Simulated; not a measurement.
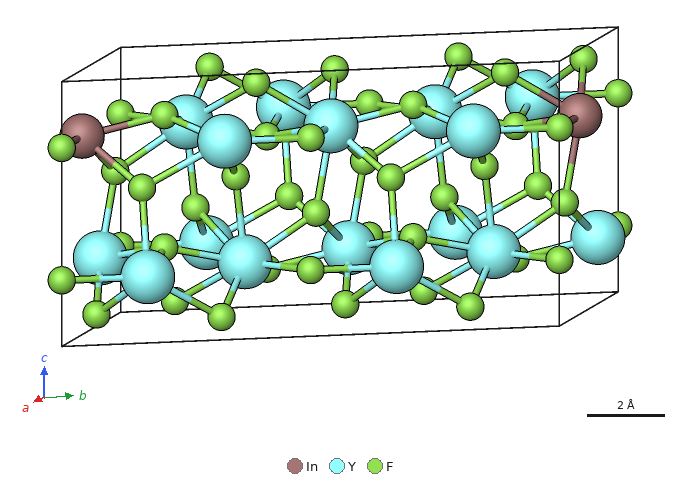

**Figure 1.** The structure (ball-and-stick view of the cell of the calculation, seen slightly off an axis).

Field-gradient calculation of Y11InF36 (part 1 of 3)

System: Y11InF36 (defect cell, 48 atoms in the cell).
Method: DFT, PBE, plane-wave PAW, default files, scalar-relativistic, no spin polarisation.

The structure derives from a Materials Project entry. It belongs to a series of runs on one base structure; here: In on a Y site, charge +0, host positions.

Log
```
Y, In: output.efg is read without spin–orbit coupling, which moves field gradients at and beside such atoms by some per cent and up to a factor of two; PAW files take it under magnetization.noncollinear and magnetization.spin_orbit
Engine: dft, x86_64-unknown-linux-gnu
Pseudopotentials: kind: paw
Pseudopotential: In, paw, valence charge 13, recommended cutoff 420 eV (normal), In.paw
Pseudopotential: Y, paw, valence charge 11, recommended cutoff 420 eV (normal), Y.paw
Pseudopotential: F, paw, valence charge 7, recommended cutoff 420 eV (normal), F.paw
Functional definition: PBE
  parameter kappa = 0.804
  parameter beta = 0.06672455060314922
  exchange = pbe_x(kappa = kappa, mu = beta*pi^2/3)
  correlation = pbe_c(beta = beta)
Crystal: 48 atoms, lattice volume = 549.539 Å³
Basis set: ecut = 420 eV, 10759 PW (Γ), exchange–correlation on 96×192×96 points (8 copies of the dense FFT grid, shifted against one another)
Bands: 241, of which v1, the nominal top of the filled ones, is band 193 counted from 1 (192 counted from 0)
Symmetry: 2 space group operations
Space group: P2 (ITA 3), of the structure as read, at distance tolerance 8.2e-5 Å
k-points: 10 of 27 (time reversal used)
Non-local potential: In, projectors of the file, l = 0: 2, l = 1: 2, l = 2: 2, l = 3: 2
Non-local potential: Y, projectors of the file, l = 0: 3, l = 1: 2, l = 2: 2, l = 3: 1
Non-local potential: F, projectors of the file, l = 0: 2, l = 1: 2, l = 2: 1
PAW form: soft (Blöchl's): semilocal exchange-correlation on the pseudo side does not see the compensation charge
PAW one-centre angular grid: In, 590 points (default); XC on 64 Gauss nodes
PAW one-centre angular grid: Y, 590 points (default); XC on 64 Gauss nodes
PAW one-centre angular grid: F, 110 points (default); XC on 64 Gauss nodes
Initial density: superposition of atomic densities (neutral atoms: chi_scale 0, normalization atom), corrected by the library's trained network
Initial wavefunctions: pseudopotential atomic-orbital guess
Functional: x = pbe(κ = 0.804, μ = 0.2195149727645171), c = pbe(β = 0.06672455060314922)
SCF iter   1: F=—  HF=-77122.438587 eV  |F-HF|=—  |Δ(HF+E_count)|=         —  Δρ=2.34e-3  dr2=4.57e-2  ethr=1.77e-3  ⟨swp⟩=5.8  Hψ=8104  notcnv=0  defer=369
preconditioner: auto → Resta (q_TF=auto, 2.572 Å⁻¹)  ε∞=4.0  [insulator: Δε(μ)=4.630 eV  Ē_g=17.506 eV  σ=0.010 eV  W_gap=1.00  n_scr=148 (ndim 8)  ℏωp=30.2 eV  f_vac=0.026  D(μ)=0.00/eV (n_scr^D=0)  ε∞_Penn≈4.0]
SCF iter   2: F=—  HF=-77122.439137 eV  |F-HF|=—  |Δ(HF+E_count)|=   5.50e-4  Δρ=1.39e-3  dr2=1.52e-2  ethr=1.18e-5  ⟨swp⟩=3.0  Hψ=4343  notcnv=0  defer=416
SCF iter   3: F=—  HF=-77122.437674 eV  |F-HF|=—  |Δ(HF+E_count)|=   1.46e-3  Δρ=8.33e-4  dr2=3.29e-3  ethr=3.94e-6  ⟨swp⟩=3.8  Hψ=3254  notcnv=0  defer=416
SCF iter   4: F=—  HF=-77122.436799 eV  |F-HF|=—  |Δ(HF+E_count)|=   8.75e-4  Δρ=1.80e-4  dr2=1.46e-4  ethr=8.52e-7  ⟨swp⟩=2.0  Hψ=3673  notcnv=0  defer=416
SCF iter   5: F=—  HF=-77122.436789 eV  |F-HF|=—  |Δ(HF+E_count)|=   1.02e-5  Δρ=6.51e-5  dr2=1.78e-5  ethr=3.79e-8  ⟨swp⟩=2.0  Hψ=3178  notcnv=0  defer=416
SCF iter   6: F=—  HF=-77122.436681 eV  |F-HF|=—  |Δ(HF+E_count)|=   1.08e-4  Δρ=4.28e-5  dr2=6.05e-6  ethr=4.62e-9  ⟨swp⟩=2.0  Hψ=4340  notcnv=0  defer=416
SCF iter   7: F=—  HF=-77122.436680 eV  |F-HF|=—  |Δ(HF+E_count)|=   1.06e-6  Δρ=8.72e-6  dr2=3.19e-7  ethr=1.57e-9  ⟨swp⟩=2.0  Hψ=3789  notcnv=0  defer=416
SCF iter   8: F=-77122.436680 eV  HF=-77122.436680 eV  |F-HF|=1.56e-8  |Δ(HF+E_count)|=   2.21e-7  Δρ=3.12e-6  dr2=3.73e-8  ethr=2.59e-11  ⟨swp⟩=9.3  Hψ=10188  notcnv=0
SCF 1 converged in 8 iterations: F = -77122.436680 eV  dr2 = 3.73e-8
  greatest PAW one-centre occupation: 0.993 electrons in one spin orbital (limit 2), on the Y atom at site 1 (counted from 0), in its partial waves of l = 0
SCF converged after 8 iterations
Free energy (F): -77122.436680 eV
Harris-Foulkes:  -77122.436680 eV  (|F-HF|=1.56e-8)
Internal energy: -77122.436680 eV  (E = F + TS)
E sigma→0 (E₀):  -77122.436680 eV
Fermi energy:    8.598557 eV
--- Per-component energies (eV) ---
  E_band       = -1617.337884
  E_kinetic    = 11063.267847
  E_local      = -24146.832059  (includes V_loc(G=0)·N_el)
  E_nonlocal   = 3556.697903
  E_hartree    = 8597.315665
  E_xc         = -5017.642112
  E_vxc        = -6002.148525  (∫ρ·V_xc dr)
  E_paw        = -42464.071540  (= ΣΔE_a)
  E_vpaw       = -3283.033208  (= ΣTr[D̂ρ^β])
  E_aug_tail   = 0.075537  (compensation charges beyond the density's cutoff)
  E_ewald      = -28711.247920
  E_smearing   = -0.000000  (= −TS)
  E_closure    = -0.000000  (closes the sum)
  Σ components = -77122.436680   (vs F -77122.436680, Δ=0.00e0)
--- Forces (eV/Å), atoms counted from 1 ---
  atom   1  In    -0.01653799     0.00000000     0.00000000
  atom   2  Y      0.00564324    -0.00000000     0.00000000
  atom   3  Y     -0.04655015    -0.04034881     0.02150770
  atom   4  Y      0.02919365     0.02406120    -0.02837396
  atom   5  Y      0.02919365    -0.02406120     0.02837396
  atom   6  Y     -0.04655015     0.04034881    -0.02150770
  atom   7  Y      0.00469269    -0.00195187     0.00083187
  atom   8  Y      0.04785567    -0.00677535     0.08321152
  atom   9  Y      0.04785567     0.00677535    -0.08321152
  atom  10  Y      0.00469269     0.00195187    -0.00083187
  atom  11  Y     -0.05958989     0.00000000     0.00000000
  atom  12  Y     -0.00577131     0.00000000     0.00000000
  atom  13  F     -0.01915694    -0.01329362     0.01838789
  atom  14  F      0.04690249    -0.00516022    -0.03840027
  atom  15  F      0.00862100     0.01215363     0.00894596
  atom  16  F     -0.14597999     0.33730330    -0.25655865
  atom  17  F      0.07267795     0.06573493     0.06081256
  atom  18  F      0.02488212    -0.01277082     0.01196014
  atom  19  F     -0.03832324    -0.00808292     0.01795999
  atom  20  F     -0.03550976    -0.01526202     0.01245226
  atom  21  F      0.01398808     0.00440288     0.02452459
  atom  22  F      0.01110445     0.01540674     0.00540001
  atom  23  F      0.02066789    -0.01504434     0.01652855
  atom  24  F      0.01385511     0.10567216     0.46647657
  atom  25  F      0.01385511    -0.10567216    -0.46647657
  atom  26  F      0.02066789     0.01504434    -0.01652855
  atom  27  F      0.01110445    -0.01540674    -0.00540001
  atom  28  F      0.01398808    -0.00440288    -0.02452459
  atom  29  F     -0.03550976     0.01526202    -0.01245226
  atom  30  F     -0.03832324     0.00808292    -0.01795999
  atom  31  F      0.02488212     0.01277082    -0.01196014
  atom  32  F      0.07267795    -0.06573493    -0.06081256
  atom  33  F     -0.14597999    -0.33730330     0.25655865
  atom  34  F      0.00862100    -0.01215363    -0.00894596
  atom  35  F      0.04690249     0.00516022     0.03840027
  atom  36  F     -0.01915694     0.01329362    -0.01838789
  atom  37  F      0.24705964    -0.41303079    -0.07417169
  atom  38  F     -0.00347559    -0.00650123     0.01332439
  atom  39  F      0.01611901    -0.00954188    -0.01099976
  atom  40  F     -0.00119386    -0.00352583    -0.00433114
  atom  41  F     -0.00119386     0.00352583     0.00433114
  atom  42  F      0.01611901     0.00954188     0.01099976
  atom  43  F     -0.00347559     0.00650123    -0.01332439
  atom  44  F      0.24705964     0.41303079     0.07417169
  atom  45  F     -0.45119188     0.00000000     0.00000000
  atom  46  F     -0.00426360     0.00000000     0.00000000
  atom  47  F     -0.00532797     0.00000000     0.00000000
  atom  48  F      0.00225515    -0.00000000     0.00000000
  max |Σ_I F_I| component: 7.62e-5 eV/Å
--- Stress (GPa, compression-positive) ---
        3.920816      -0.000000      -0.000000
       -0.000000       3.761651       0.147494
       -0.000000       0.147494       3.602172
  P = ⅓ Tr σ = 3.7615 GPa (37.615 kbar)
--- PAW observables at the nuclei: V_zz in 10²¹ V/m², potentials from the cell's mean, atoms counted from 1 ---
  atom   1  In V_zz =    -2.704315   η = 0.9893   by run symmetry: allowed   C_q = -50.4811 MHz
            electrostatic potential = -7936.889685 V   contact ρ = 1132885.227764 e/Å³
  atom   2  Y  V_zz =    -3.212012   η = 0.9158   by run symmetry: allowed
            electrostatic potential = -5714.594214 V   contact ρ = 443887.810289 e/Å³
  atom   3  Y  V_zz =    -3.366266   η = 0.9114   by run symmetry: allowed
            electrostatic potential = -5714.614386 V   contact ρ = 443887.769917 e/Å³
  atom   4  Y  V_zz =    -3.211717   η = 0.8720   by run symmetry: allowed
            electrostatic potential = -5714.604478 V   contact ρ = 443887.794513 e/Å³
  atom   5  Y  V_zz =    -3.211717   η = 0.8720   by run symmetry: allowed
            electrostatic potential = -5714.604478 V   contact ρ = 443887.794513 e/Å³
  atom   6  Y  V_zz =    -3.366266   η = 0.9114   by run symmetry: allowed
            electrostatic potential = -5714.614386 V   contact ρ = 443887.769917 e/Å³
  atom   7  Y  V_zz =    -3.239295   η = 0.9015   by run symmetry: allowed
            electrostatic potential = -5714.596864 V   contact ρ = 443887.807826 e/Å³
  atom   8  Y  V_zz =    -3.122966   η = 0.9486   by run symmetry: allowed
            electrostatic potential = -5714.591264 V   contact ρ = 443887.802142 e/Å³
  atom   9  Y  V_zz =    -3.122966   η = 0.9486   by run symmetry: allowed
            electrostatic potential = -5714.591264 V   contact ρ = 443887.802142 e/Å³
  atom  10  Y  V_zz =    -3.239295   η = 0.9015   by run symmetry: allowed
            electrostatic potential = -5714.596864 V   contact ρ = 443887.807826 e/Å³
  atom  11  Y  V_zz =    -3.250430   η = 0.9470   by run symmetry: allowed
            electrostatic potential = -5714.608462 V   contact ρ = 443887.730561 e/Å³
  atom  12  Y  V_zz =    -3.210587   η = 0.9246   by run symmetry: allowed
            electrostatic potential = -5714.593581 V   contact ρ = 443887.809704 e/Å³
  atom  13  F  V_zz =    -3.658632   η = 0.4272   by run symmetry: allowed
            electrostatic potential = -741.318413 V   contact ρ = 3126.769783 e/Å³
  atom  14  F  V_zz =    -4.430388   η = 0.1863   by run symmetry: allowed
            electrostatic potential = -741.316264 V   contact ρ = 3127.179799 e/Å³
  atom  15  F  V_zz =    -3.658125   η = 0.4069   by run symmetry: allowed
            electrostatic potential = -741.305667 V   contact ρ = 3126.774546 e/Å³
  atom  16  F  V_zz =    +5.756160   η = 0.9184   by run symmetry: allowed
            electrostatic potential = -741.174639 V   contact ρ = 3127.388388 e/Å³
  atom  17  F  V_zz =    -3.792751   η = 0.4311   by run symmetry: allowed
            electrostatic potential = -741.398620 V   contact ρ = 3126.843471 e/Å³
  atom  18  F  V_zz =    -3.679211   η = 0.4336   by run symmetry: allowed
            electrostatic potential = -741.317947 V   contact ρ = 3126.770391 e/Å³
  atom  19  F  V_zz =    -3.635281   η = 0.4217   by run symmetry: allowed
            electrostatic potential = -741.313747 V   contact ρ = 3126.776133 e/Å³
  atom  20  F  V_zz =    -3.652487   η = 0.4292   by run symmetry: allowed
            electrostatic potential = -741.321239 V   contact ρ = 3126.772883 e/Å³
  atom  21  F  V_zz =    -3.656402   η = 0.4217   by run symmetry: allowed
            electrostatic potential = -741.302201 V   contact ρ = 3126.772792 e/Å³
  atom  22  F  V_zz =    -3.668862   η = 0.4292   by run symmetry: allowed
            electrostatic potential = -741.334267 V   contact ρ = 3126.771622 e/Å³
  atom  23  F  V_zz =    -3.653946   η = 0.4283   by run symmetry: allowed
            electrostatic potential = -741.314964 V   contact ρ = 3126.770456 e/Å³
  atom  24  F  V_zz =    +6.210954   η = 0.7416   by run symmetry: allowed
            electrostatic potential = -741.139758 V   contact ρ = 3127.396364 e/Å³
  atom  25  F  V_zz =    +6.210954   η = 0.7416   by run symmetry: allowed
            electrostatic potential = -741.139758 V   contact ρ = 3127.396364 e/Å³
  atom  26  F  V_zz =    -3.653946   η = 0.4283   by run symmetry: allowed
            electrostatic potential = -741.314964 V   contact ρ = 3126.770456 e/Å³
  atom  27  F  V_zz =    -3.668862   η = 0.4292   by run symmetry: allowed
            electrostatic potential = -741.334267 V   contact ρ = 3126.771622 e/Å³
  atom  28  F  V_zz =    -3.656402   η = 0.4217   by run symmetry: allowed
            electrostatic potential = -741.302201 V   contact ρ = 3126.772792 e/Å³
  atom  29  F  V_zz =    -3.652487   η = 0.4292   by run symmetry: allowed
            electrostatic potential = -741.321239 V   contact ρ = 3126.772883 e/Å³
  atom  30  F  V_zz =    -3.635281   η = 0.4217   by run symmetry: allowed
            electrostatic potential = -741.313747 V   contact ρ = 3126.776133 e/Å³
  atom  31  F  V_zz =    -3.679211   η = 0.4336   by run symmetry: allowed
            electrostatic potential = -741.317947 V   contact ρ = 3126.770391 e/Å³
  atom  32  F  V_zz =    -3.792751   η = 0.4311   by run symmetry: allowed
            electrostatic potential = -741.398620 V   contact ρ = 3126.843471 e/Å³
  atom  33  F  V_zz =    +5.756160   η = 0.9184   by run symmetry: allowed
            electrostatic potential = -741.174639 V   contact ρ = 3127.388388 e/Å³
  atom  34  F  V_zz =    -3.658125   η = 0.4069   by run symmetry: allowed
            electrostatic potential = -741.305667 V   contact ρ = 3126.774546 e/Å³
  atom  35  F  V_zz =    -4.430388   η = 0.1863   by run symmetry: allowed
            electrostatic potential = -741.316264 V   contact ρ = 3127.179799 e/Å³
  atom  36  F  V_zz =    -3.658632   η = 0.4272   by run symmetry: allowed
            electrostatic potential = -741.318413 V   contact ρ = 3126.769783 e/Å³
  atom  37  F  V_zz =    -7.151167   η = 0.7196   by run symmetry: allowed
            electrostatic potential = -740.890792 V   contact ρ = 3127.289352 e/Å³
  atom  38  F  V_zz =    -5.485249   η = 0.0109   by run symmetry: allowed
            electrostatic potential = -741.003119 V   contact ρ = 3126.685240 e/Å³
  atom  39  F  V_zz =    -5.514530   η = 0.0129   by run symmetry: allowed
            electrostatic potential = -741.006794 V   contact ρ = 3126.695290 e/Å³
  atom  40  F  V_zz =    -5.478949   η = 0.0048   by run symmetry: allowed
            electrostatic potential = -741.002982 V   contact ρ = 3126.692800 e/Å³
  atom  41  F  V_zz =    -5.478949   η = 0.0048   by run symmetry: allowed
            electrostatic potential = -741.002982 V   contact ρ = 3126.692800 e/Å³
  atom  42  F  V_zz =    -5.514530   η = 0.0129   by run symmetry: allowed
            electrostatic potential = -741.006794 V   contact ρ = 3126.695290 e/Å³
  atom  43  F  V_zz =    -5.485249   η = 0.0109   by run symmetry: allowed
            electrostatic potential = -741.003119 V   contact ρ = 3126.685240 e/Å³
  atom  44  F  V_zz =    -7.151167   η = 0.7196   by run symmetry: allowed
            electrostatic potential = -740.890792 V   contact ρ = 3127.289352 e/Å³
  atom  45  F  V_zz =    -6.218798   η = 0.8687   by run symmetry: allowed
            electrostatic potential = -740.938171 V   contact ρ = 3127.315940 e/Å³
  atom  46  F  V_zz =    -4.100422   η = 0.0024   by run symmetry: allowed
            electrostatic potential = -741.072186 V   contact ρ = 3126.724833 e/Å³
  atom  47  F  V_zz =    -4.182598   η = 0.0136   by run symmetry: allowed
            electrostatic potential = -741.082517 V   contact ρ = 3126.727019 e/Å³
  atom  48  F  V_zz =    -4.107495   η = 0.0002   by run symmetry: allowed
            electrostatic potential = -741.068209 V   contact ρ = 3126.725580 e/Å³
--- Band table (eV; the first three rows and the last of 10) ---
```

Cost: the run behind this (48 atoms in its input) needed 40 s of wall time on 4 threads of Intel Xeon 6975P-C (Granite Rapids). Launch command: `dft run input.yaml --threads 4 --pin off --max-ram 8192MiB --backend cpu --events-out ev --progress --plain --runs-dir out`. The machine was shared, so the time is rough. The program was a development build.
